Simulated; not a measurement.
# HfW2 (Fmmm): a run that goes wrong, beside a sound one

A flawed run on HfW2 and a sound one for comparison.

Everything below comes from runs of the program. Logs are shortened: lines on timing, memory, paths and dates and some standing lists are left out, and cuts for length are marked.

## (1) The crystal as given

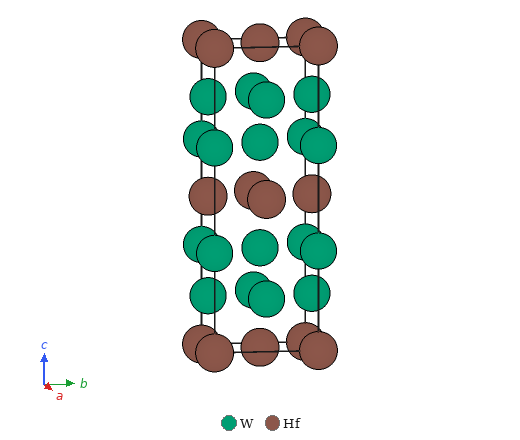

The structure, seen slightly off an axis (tungsten teal, hafnium brown).

The cell comes from a database or a generator and needn't be the stable form of this composition.

## (2) A run with an altered input

Contents of input.yaml:

```yaml
crystal:
  lattice:
    - [0.0, 2.3735311903, 6.9009619619]
    - [1.618201, 0.0, 6.9009619619]
    - [1.618201, 2.3735311903, 0.0]
  atoms:
    - { symbol: W, position: [0.6732815, 0.6732815, 0.3267185] }
    - { symbol: W, position: [0.3267185, 0.3267185, 0.6732815] }
    - { symbol: Hf, position: [0.0, 0.0, 0.0] }
hamiltonian:
  xc: lda
  pseudopotentials: { kind: paw }
kpoints:
  mp_grid: { grid: [10, 10, 10] }
scf:
  max_iter: 80
output:
  forces: true
  stress: true
  eigenvalues: true
relax:
  f_tol: 0.01
  max_steps: 40
  cell: { stress_tol: 0.05 }
```

Potentials or basis: built-in PAW.

On the command line:

```
> dft run input.yaml --threads 2 --pin off --max-ram 5632MiB --backend cpu --events-out ev --progress --plain --runs-dir out
```

Standard output:

```text
Error: YAML parse error: `scf.occupations.method` is required: fixed only where the cell keeps a band gap throughout the run, explicit beside scf.occupations.values (under evaluate: without them), else a smearing such as fermi_dirac (scf.occupations.width is optional; its entry in the input reference gives the default)
```

Run time: 0.02 s. Hardware: 2 threads of Arm Neoverse V2, shared host; peak memory 0.022 GiB.

The program refused the input. The fault, put in on purpose: no occupation method (scf.occupations = left out).

## (3) Relaxation of cell and atoms, LDA

Edit input.yaml of step 2 so:

```diff
@@ -15,3 +15,3 @@
 scf:
-  max_iter: 80
+  occupations: { method: fermi_dirac, width: 0.05 }
 output:
```

Potentials or basis: built-in PAW.

On the command line:

```
> dft run input.yaml --threads 2 --pin off --max-ram 5632MiB --backend cpu --events-out ev --progress --plain --runs-dir out
```

It took 46 s on 2 threads of Arm Neoverse V2, shared host; peak memory 0.52 GiB.

It converged, with:

```
Free energy                            : -35736.3185 eV
Relaxed volume                         : 16.65 Å³/atom
Relaxed cell                           : a = 7.171 Å, b = 6.972 Å, c = 2.807 Å, α = 82.56°, β = 74.60°, γ = 22.84°
Space group after relaxing (to 0.05 Å) : Fmmm (No. 69)
Energy gained by relaxing              : 41.4 meV/atom
Ionic steps                            : 6
Pressure after relaxing                : 0.0 GPa
Band gap on the k mesh                 : none (metal or under the smearing width)
```

The path:
| step | energy change (eV) | largest force (eV/Å) | volume (Å³) |
| --- | --- | --- | --- |
| 1 | 0.0000 | 0.2690 | 53.01 |
| 2 | -0.1227 | 0.0364 | 50.30 |
| 3 | -0.1245 | 0.0554 | 49.95 |
| 4 | -0.1247 | 0.0283 | 49.94 |
| 5 | -0.1248 | 0.0019 | 49.96 |
| 6 | -0.1241 | 0.0019 | 49.96 |

Final structure:
```
CELL_PARAMETERS angstrom
0.00000 2.31176 6.78835
1.59172 0.00000 6.78835
1.59172 2.31176 0.00000
ATOMIC_POSITIONS crystal
W 0.67277 0.67277 0.32723
W 0.32723 0.32723 0.67277
Hf 0.00000 0.00000 0.00000
```

Levels at points of the mesh, in eV from the Fermi level:
| k point | band 24 | band 25 | band 26 | band 27 | band 28 | band 29 | band 30 | band 31 |
| --- | --- | --- | --- | --- | --- | --- | --- | --- |
| (0.00, 0.00, 0.00) | -1.19 | -0.77 | -0.45 | -0.26 | 0.44 | 0.88 | 2.29 | 2.67 |
| (0.00, 0.00, -0.50) | -2.43 | -1.40 | -0.43 | -0.11 | 1.84 | 2.29 | 2.65 | 3.45 |
| (0.00, -0.50, -0.50) | -1.86 | -1.06 | -1.03 | 0.14 | 1.24 | 1.90 | 5.16 | 5.97 |
| (-0.50, 0.00, -0.50) | -3.19 | -2.48 | 1.43 | 2.21 | 2.62 | 2.93 | 3.45 | 4.09 |
| (-0.50, -0.50, 0.00) | -0.86 | -0.59 | 0.04 | 0.15 | 0.62 | 1.69 | 1.99 | 2.02 |

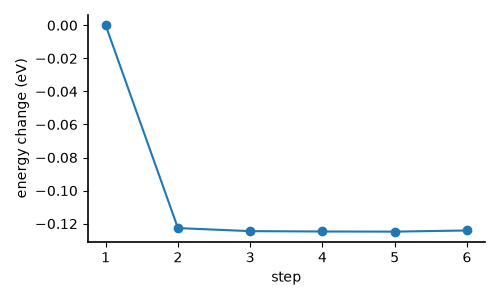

Energy along the run.

Caveat: the plane-wave basis is chosen anew once the cell has moved, so the energies of steps on either side of that aren't comparable; the PAW data sets come from PBE, with cores solved anew for the run's functional, which leaves a small shift of forces and pressure.
